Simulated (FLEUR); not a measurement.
**A series of single points on HgS**

System: HgS (F-43m, 2 atoms in the cell).
Method: Kohn-Sham DFT of a periodic cell, PBEsol, all-electron, no spin polarisation (FLEUR MaX-R8.1 (later development tree)).

The 7 runs differ only in the geometry, by an even scaling of the cell at fixed fractional positions. The structure derives from an entry of the Crystallography Open Database.

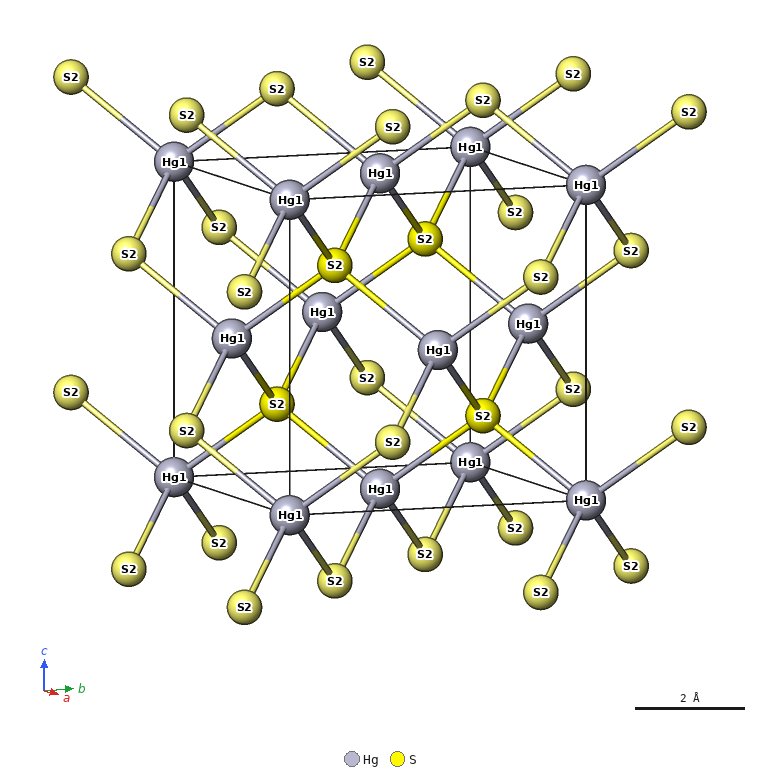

Figure 1. The structure of run 4 (ball-and-stick view of the cell 4 times as large as that of the calculation, set on its symmetry axes, seen slightly off an axis; neighbours outside the cell are drawn fainter; atoms are numbered from 1 in the order of the input). An atom can appear more than once, as a periodic image.

**Input of run 4**
```
<?xml version="1.0" encoding="UTF-8" standalone="no"?>
<fleurInput fleurInputVersion="0.39">
   <comment>
      HgS                                                                                                 
   </comment>
   <calculationSetup>
      <cutoffs Kmax="4.85" Gmax="15.0" GmaxXC="15.0" numbands="0"/>
      <scfLoop itmax="60" minDistance="0.00001" maxIterBroyd="15" imix="Anderson" alpha="0.05" precondParam="0.0" spinf="2.0" sdNocoIR="T"/>
      <coreElectrons ctail="T" frcor="F" kcrel="0" coretail_lmax="0"/>
      <xcFunctional name="PBEs" relativisticCorrections="F"/>
      <magnetism jspins="1"/>
      <soc l_soc="F" theta="0.0" phi="0.0" spav="F"/>
      <expertModes spex="0" secvar="F"/>
      <geometryOptimization l_f="F" forcealpha="1.0" forcemix="BFGS" epsdisp="0.00001" epsforce="0.00001"/>
      <ldaU l_linMix="F" mixParam="0.05" spinf="1.0"/>
   </calculationSetup>
   <cell>
      <bzIntegration valenceElectrons="26.0" mode="hist" fermiSmearingEnergy="0.00183747">
         <kPointListSelection listName="default-1"/>
         <!-- k-points included here -->
         <xi:include xmlns:xi="http://www.w3.org/2001/XInclude" href="kpts.xml"> </xi:include>
      </bzIntegration>
      <!-- symmetry operations included here -->
      <xi:include xmlns:xi="http://www.w3.org/2001/XInclude" href="sym.xml"> </xi:include>
      <bulkLattice scale="1.0">
         <bravaisMatrix>
            <row-1>    0.0000000000000000     5.5290551816609099     5.5290551816609099</row-1>
            <row-2>    5.5290551816609099     0.0000000000000000     5.5290551816609099</row-2>
            <row-3>    5.5290551816609099     5.5290551816609099     0.0000000000000000</row-3>
         </bravaisMatrix>
      </bulkLattice>
   </cell>
   <atomSpecies>
      <species name="Mercury (Hg)" element="Hg" atomicNumber="80">
         <mtSphere radius="2.28" gridPoints="781" logIncrement="0.017"/>
         <atomicCutoffs lmax="9" lnonsphr="9"/>
         <electronConfig flipSpins="F">
            <coreConfig>(1s1/2) (2s1/2) (2p1/2) (2p3/2) (3s1/2) (3p1/2) (3p3/2) (4s1/2) (3d3/2) (3d5/2) (4p1/2) (4p3/2) (4d3/2) (4d5/2) (4f5/2) (4f7/2)</coreConfig>
            <valenceConfig>(5s1/2) (5p1/2) (5p3/2) (6s1/2) (5d3/2) (5d5/2)</valenceConfig>
         </electronConfig>
         <energyParameters s="6" p="6" d="5" f="5"/>
         <lo type="SCLO" l="0" n="5" eDeriv="0"/>
         <lo type="SCLO" l="1" n="5" eDeriv="0"/>
         <lo type="SCLO" l="1" n="5" eDeriv="1"/>
         <lo type="SCLO" l="2" n="5" eDeriv="2"/>
         <lo type="SCLO" l="3" n="5" eDeriv="2"/>
      </species>
      <species name="Sulfur (S)" element="S" atomicNumber="16">
         <mtSphere radius="2.02" gridPoints="687" logIncrement="0.017"/>
         <atomicCutoffs lmax="8" lnonsphr="8"/>
         <electronConfig flipSpins="F">
            <coreConfig>(1s1/2) (2s1/2) (2p1/2) (2p3/2)</coreConfig>
            <valenceConfig>(3s1/2) (3p1/2) (3p3/2)</valenceConfig>
            <stateOccupation state="(3p1/2)" spinUp="0.666667" spinDown="0.666667"/>
            <stateOccupation state="(3p3/2)" spinUp="1.333333" spinDown="1.333333"/>
         </electronConfig>
         <energyParameters s="3" p="3" d="3" f="4"/>
         <lo type="SCLO" l="0" n="3" eDeriv="2"/>
         <lo type="SCLO" l="1" n="3" eDeriv="2"/>
         <lo type="SCLO" l="2" n="3" eDeriv="2"/>
         <lo type="SCLO" l="3" n="4" eDeriv="2"/>
      </species>
   </atomSpecies>
   <atomGroups>
      <atomGroup species="Mercury (Hg)">
         <relPos label="                   1">.0000000000 .0000000000 .0000000000</relPos>
         <force calculate="T" relaxXYZ="TTT"/>
      </atomGroup>
      <atomGroup species="Sulfur (S)">
         <relPos label="                   2">-1.000/4.000 -1.000/4.000 -1.000/4.000</relPos>
         <force calculate="T" relaxXYZ="TTT"/>
      </atomGroup>
   </atomGroups>
   <output dos="F" band="F" slice="F">
      <checks vchk="F" cdinf="F"/>
      <bandDOS minEnergy="-.5*Htr" maxEnergy="0.5*Htr" sigma="0.015" storeEVData="T"/>
      <vacuumDOS vacdos="F" integ="F" star="F" nstars="0" locx1="0.0" locy1="0.0" locx2="0.0" locy2="0.0" nstm="0" tworkf="0.0"/>
      <unfoldingBand unfoldBand="F" supercellX="1" supercellY="1" supercellZ="1"/>
      <plotting iplot="0" polar="F">
         <plot TwoD="T" vec1="  1.0  0.0  0.0" vec2="  0.0  1.0  0.0" vec3="  0.0  0.0  1.0" zero="  0.0  0.0  0.0" file="plot"/>
      </plotting>
      <chargeDensitySlicing numkpt="0" minEigenval="0.0" maxEigenval="0.0" nnne="0" pallst="F"/>
      <specialOutput eonly="F"/>
      <moessbauerParams electricFieldGradient="T" isomerShift="T" coreHyperfine="T" valenceHyperfine="T"/>
      <magneticCircularDichroism mcd="F" energyLo="-10.0" energyUp="0.0"/>
   </output>
  <!-- We include the file relax.xml here to enable relaxations (see documentation) -->
  <xi:include xmlns:xi="http://www.w3.org/2001/XInclude" href="relax.xml"> <xi:fallback/> </xi:include>
</fleurInput>
```

Command:
```bash
inpgen -f crystal.txt -profile fastHighL; fleur_MPI
```

Run 3 has the same physical settings and fractional positions; its lattice vectors (Å) are:
```
   0.000000    2.906213    2.906213
   2.906213    0.000000    2.906213
   2.906213    2.906213    0.000000
```

**Results, with one run withheld**

```csv
run,volume per atom (Å³),"free energy per atom, from the lowest run given (meV)"
1,23.544,28.91
2,24.045,14.59
3,24.546,?
4,25.047,0.68
5,25.548,0.00
6,26.049,2.92
7,26.550,9.02
```

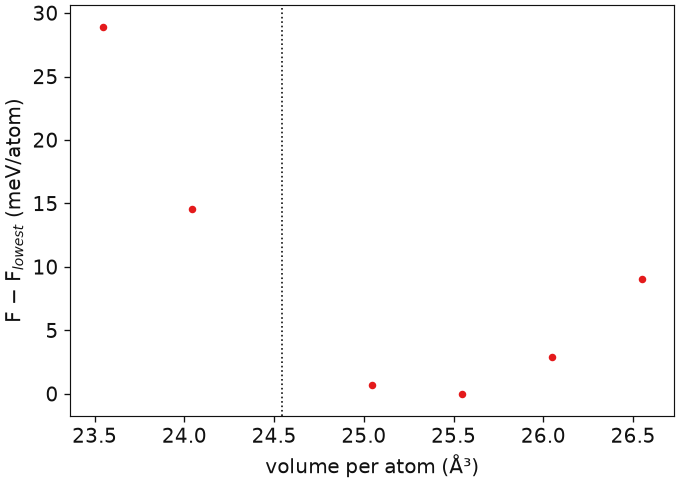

Figure 2. Free energy per atom of the runs given; the dotted line marks run 3.

Estimate the energy of run 3 from the others.

A cubic polynomial in V^(−2/3) (the Birch–Murnaghan form), fitted to the 6 runs given, misses them by at most 0.01 meV per atom. With x = V^(−2/3) − 0.11667 Å⁻², it reads F = 0.44971 + 1437.5 x + 8.0956e+05 x² + 3.2009e+06 x³ (meV per atom). At run 3 it gives 5.37 meV per atom, and the run itself gives 5.37. The fit has its minimum at 25.384 Å³ per atom, where V d²F/dV² gives 60.2 GPa: the bulk modulus at this level, since symmetry fixes the shape and the positions.

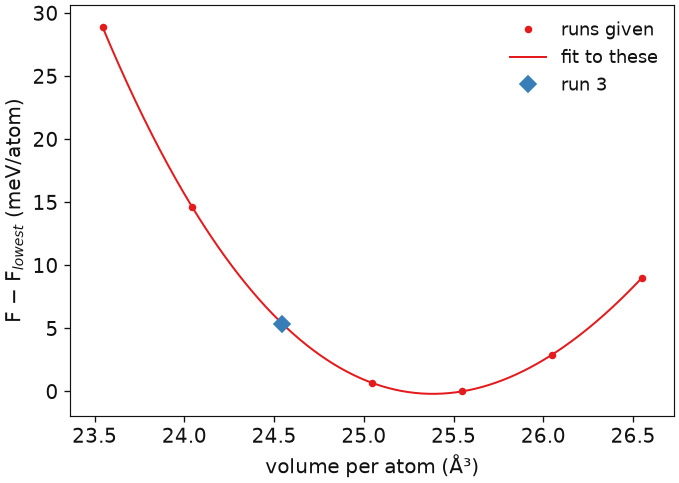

Figure 3. The fit and the withheld run.

**Output (run 3)**
```
Welcome to FLEUR        (www.flapw.de)
      MaX-Release 8.1          (www.max-centre.eu)

 ========== k-point set info ==========
 Selected k-point list: default-1
 k-point list type: mesh
 8 x 8 x 8
 Number of k points: 29

 ------------Calculation Setup---------------------------
 Number of MPI-tasks      :            1
 Number of PE/node        :            1
 Number of OMP-threads    :            1
 Most efficient MPI parallelization for:
           1          29
 Additional eigenvalue parallelization possible
 Number of basis functions:          722
 Approximate size of matrices (H+S) per k-point:         0.016 GB
 --------------------------------------------------------

 Iteration:     1   Distance:      10.85926950 me/bohr^3

 Iteration:     2   Distance:       9.88966793 me/bohr^3

 Iteration:     3   Distance:       5.17118135 me/bohr^3

 Iteration:     4   Distance:       1.63129373 me/bohr^3

 Iteration:     5   Distance:       1.08210734 me/bohr^3

 Iteration:     6   Distance:       0.25350826 me/bohr^3

 Iteration:     7   Distance:       0.09375479 me/bohr^3

 Iteration:     8   Distance:       0.03286031 me/bohr^3

 Iteration:     9   Distance:       0.00649769 me/bohr^3

 Iteration:    10   Distance:       0.00619314 me/bohr^3

 Iteration:    11   Distance:       0.00085996 me/bohr^3

 Iteration:    12   Distance:       0.00013585 me/bohr^3

 Iteration:    13   Distance:       0.00006957 me/bohr^3

 Iteration:    14   Distance:       0.00000705 me/bohr^3

 ********************************************************************
 Run finished successfully
 Stop message:
   all done
 ********************************************************************
```

Notes: Spin–orbit coupling is left out, which matters for Hg.

Wall times with 2 atoms in the input: PBEsol equation of state (6 runs), 2.4 to 3.3 min each; PBEsol single point, 2.8 min. They ran on one thread of Arm Neoverse V1. This isn't a like-for-like benchmark. The hosts were shared with other jobs.
